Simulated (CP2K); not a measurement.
# PtRh: 6 runs along one coordinate

System: PtRh (2 atoms in the cell).
Method: Kohn-Sham DFT of a periodic cell, PBE, GTH-PBE with UZH-TZVP basis, no spin polarisation (CP2K 2026.2).

The 6 runs differ only in the geometry, by an even scaling of the cell at fixed fractional positions. The structure derives from a Materials Project entry.

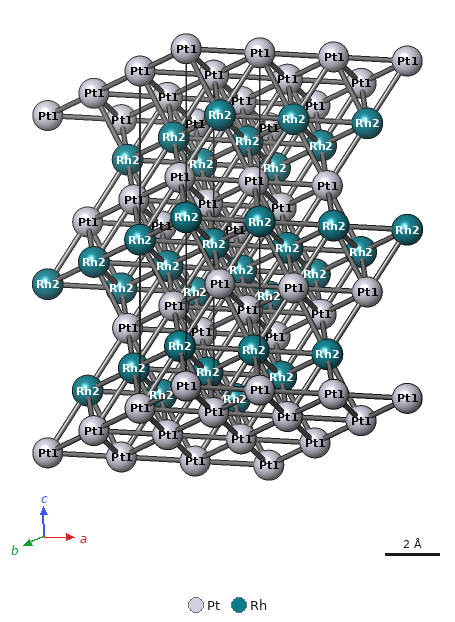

Figure 1. The structure of run 4 (ball-and-stick view of the cell 3 times as large as that of the calculation, set on its symmetry axes, repeated 3 × 3 × 1, seen at an oblique angle; atoms are numbered from 1 in the order of the input). An atom can appear more than once, as a periodic image.

## Input of run 4
```
&GLOBAL
  PROJECT ptrh_eos
  RUN_TYPE ENERGY_FORCE
  PRINT_LEVEL LOW
&END GLOBAL
&FORCE_EVAL
  METHOD QS
  STRESS_TENSOR ANALYTICAL
  &DFT
    BASIS_SET_FILE_NAME BASIS_MOLOPT_UZH
    POTENTIAL_FILE_NAME POTENTIAL_UZH
    WFN_RESTART_FILE_NAME previous-RESTART.kp
    &MGRID
      CUTOFF 450
      REL_CUTOFF 60
      NGRIDS 5
    &END MGRID
    &QS
      METHOD GPW
      EPS_DEFAULT 1.0E-10
    &END QS
    &KPOINTS
      SCHEME MONKHORST-PACK 11 11 11
      GAMMA_CENTERED T
      SYMMETRY T
      SYMMETRY_BACKEND SPGLIB
    &END KPOINTS
    &SCF
      SCF_GUESS RESTART
      EPS_SCF 1.0E-6
      MAX_SCF 100
      ADDED_MOS 16
      CHOLESKY OFF
      EPS_EIGVAL 1.0E-7
      &DIAGONALIZATION ON
        ALGORITHM STANDARD
      &END DIAGONALIZATION
      &MIXING ON
        METHOD BROYDEN_MIXING
        ALPHA 0.4
        BETA 1.5
        NBUFFER 8
      &END MIXING
      &SMEAR ON
        METHOD FERMI_DIRAC
        ELECTRONIC_TEMPERATURE [K] 580.226
      &END SMEAR
    &END SCF
    &XC
      &XC_FUNCTIONAL
        &GGA_X_PBE
        &END GGA_X_PBE
        &GGA_C_PBE
        &END GGA_C_PBE
      &END XC_FUNCTIONAL
    &END XC
    &PRINT
      &KPOINTS ON
      &END KPOINTS
      &MULLIKEN ON
      &END MULLIKEN
      &MO ON
        ENERGIES T
        OCCUPATION_NUMBERS T
        &EACH
          QS_SCF 0
        &END EACH
        ADD_LAST NUMERIC
      &END MO
    &END PRINT
  &END DFT
  &SUBSYS
    &CELL
      A 4.7790954755 0.0000000000 0.0000000000
      B 3.9828919183 2.6412734676 0.0000000000
      C 3.9828919183 1.2006302081 2.3526182508
      PERIODIC XYZ
    &END CELL
    &COORD
      Pt  0.0000000000 0.0000000000 0.0000000000
      Rh  6.3724396561 1.9209518379 1.1763091254
    &END COORD
    &KIND Pt
      BASIS_SET TZVP-MOLOPT-PBE-GTH-q18
      POTENTIAL GTH-PBE-q18
    &END KIND
    &KIND Rh
      BASIS_SET TZVP-MOLOPT-PBE-GTH-q17
      POTENTIAL GTH-PBE-q17
    &END KIND
    &PRINT
      &ATOMIC_COORDINATES ON
      &END ATOMIC_COORDINATES
      &CELL ON
      &END CELL
    &END PRINT
  &END SUBSYS
  &PRINT
    &FORCES ON
    &END FORCES
    &STRESS_TENSOR ON
    &END STRESS_TENSOR
  &END PRINT
&END FORCE_EVAL
```

Command:
```bash
OMP_NUM_THREADS=1 cp2k.psmp -i ptrh_eos.inp -o ptrh_eos.out
```

Run 2 differs from it as follows:
```diff
-      A 4.7790954755 0.0000000000 0.0000000000
-      B 3.9828919183 2.6412734676 0.0000000000
-      C 3.9828919183 1.2006302081 2.3526182508
+      A 4.6834878069 0.0000000000 0.0000000000
+      B 3.9032126124 2.5884337620 0.0000000000
+      C 3.9032126124 1.1766111326 2.3055532053
-      Rh  6.3724396561 1.9209518379 1.1763091254
+      Rh  6.2449565158 1.8825224473 1.1527766026
```

## Results, with one run withheld

| run | volume per atom (Å³) | free energy per atom, from the lowest run given (meV) | pressure (GPa) |
| --- | --- | --- | --- |
| 1 | 13.684 | 94.82 | 27.32 |
| 2 | 13.975 | ? | ? |
| 3 | 14.266 | 23.55 | 12.51 |
| 4 | 14.848 | 0.00 | 0.93 |
| 5 | 15.140 | 2.75 | −3.86 |
| 6 | 15.431 | 13.69 | −8.09 |

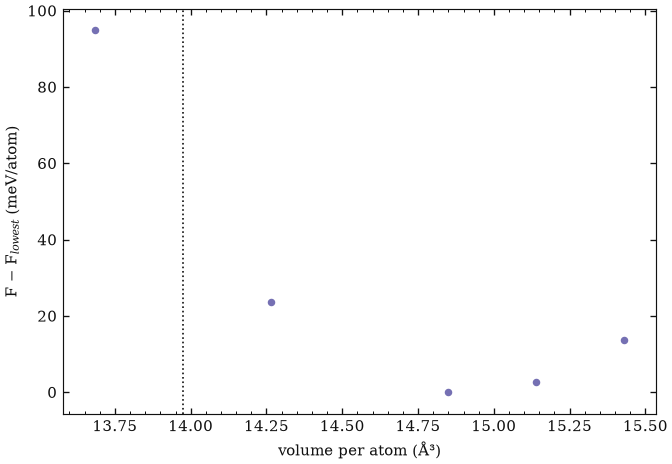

Figure 2. Free energy per atom of the runs given; the dotted line marks run 2.

Estimate the energy of run 2 from the others.

A cubic polynomial in V^(−2/3) (the Birch–Murnaghan form), fitted to the 5 runs given, misses them by under 0.01 meV per atom. With x = V^(−2/3) − 0.16701 Å⁻², it reads F = 3.3154 + 3717 x + 1.0011e+06 x² + 4.0955e+06 x³ (meV per atom). At run 2 it gives 52.46 meV per atom, and the run itself gives 52.46. The slope of the fit gives a pressure −dF/dV of 19.47 GPa there, and the run prints 19.46 GPa. The fit has its minimum at 14.902 Å³ per atom, where V d²F/dV² gives 255 GPa. Cell shape and fractional positions are held, so this is the stiffness under even scaling; the relaxed bulk modulus wasn't computed.

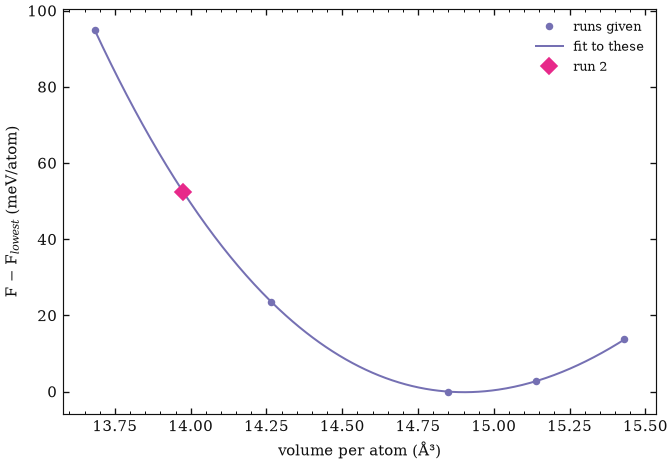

Figure 3. The fit and the withheld run.

## Some lines of the output (run 2)
```
[...]
 CELL| Volume [angstrom^3]:                                            27.949986
 CELL_REF| Volume [angstrom^3]:                                        27.949986
                        Smear method:                                FERMI_DIRAC
  Step     Update method      Time    Convergence         Total energy    Change
  Fermi energy:                                                 0.65024731002402
  Total energy:                                              -229.74989002832217
  Total energy (extrapolated to T->0):                       -229.74931306397988
 MO| E(Fermi):            0.650247 a.u.         17.694129 eV
```

Notes: Spin–orbit coupling is left out, which matters for Pt.

Time and hardware: 6 timed runs behind this (PBE single point; inputs of 2 atoms) needed 4.3 to 6.8 min of wall time each (median 6.1 min), on one thread of Intel Xeon Platinum 8488C (Sapphire Rapids). The hosts were shared with other jobs, which can slow a run.
